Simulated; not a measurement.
The structure in question:

```yaml
crystal:
  lattice:
    - [2.45626, 0.00000, 0.00000]
    - [-1.22813, 2.12718, 0.00000]
    - [0.00000, 0.00000, 33.19087]
  atoms:
    - { symbol: C, position: [0.00000, 0.00000, 0.94854] }
    - { symbol: C, position: [0.33333, 0.66667, 0.94854] }
    - { symbol: C, position: [0.00000, 0.00000, 0.71813] }
    - { symbol: C, position: [0.33333, 0.66667, 0.71813] }
    - { symbol: C, position: [0.66667, 0.33333, 0.28187] }
    - { symbol: C, position: [0.00000, 0.00000, 0.28187] }
    - { symbol: C, position: [0.66667, 0.33333, 0.05146] }
    - { symbol: C, position: [0.00000, 0.00000, 0.05146] }
    - { symbol: C, position: [0.33333, 0.66667, 0.61521] }
    - { symbol: C, position: [0.66667, 0.33333, 0.61521] }
    - { symbol: C, position: [0.33333, 0.66667, 0.38479] }
    - { symbol: C, position: [0.66667, 0.33333, 0.38479] }
```

Question: Interpret the file: composition, symmetry and coordination.

Answer: The element is carbon. Space group: R-3m (No. 166). Lattice: rhombohedral (trigonal R). The cell holds twelve atoms. Each C atom is coordinated by three C in a trigonal planar arrangement at 1.42 Å. The contacts within bonding distance build C layers parallel to (001).

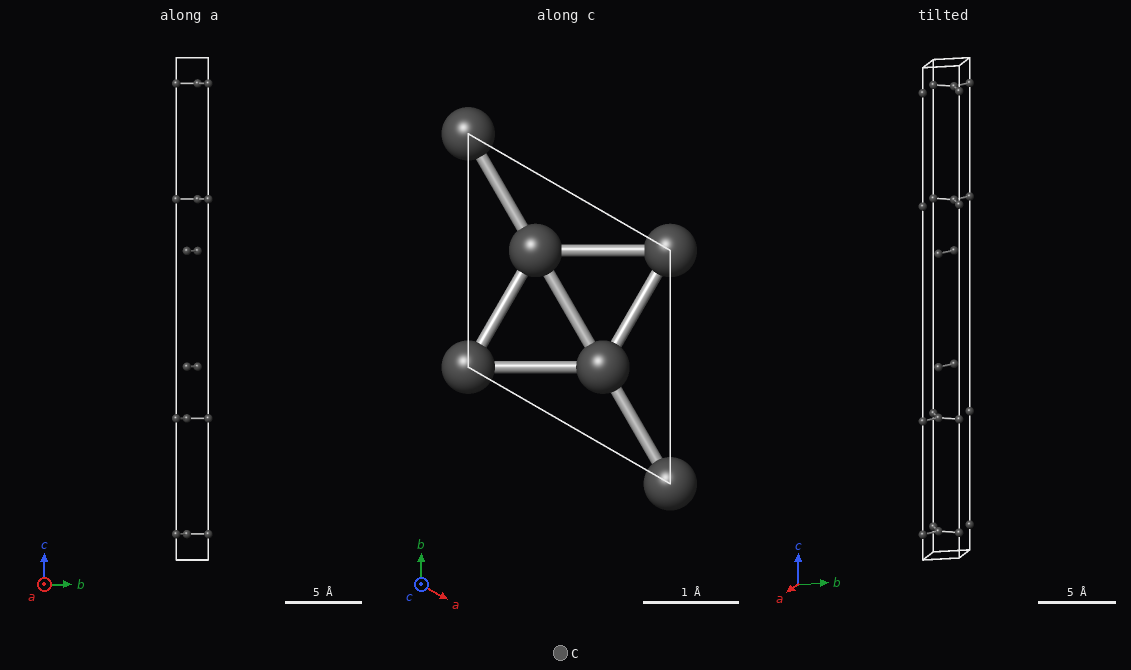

The figure gives a ball-and-stick picture of the atoms, viewed along the a axis, along the c axis and slightly off an axis. The wireframe shows the conventional unit cell.

It derives from a structure listed in the Materials Project. Earlier steps of the study may have refined or changed the cell and positions. It went into a calculation with the program.

Time and hardware: the r2SCAN single point behind this (4 atoms in its input) needed 8.4 s (wall time) on 2 threads (processor not recorded). The program was a development build.
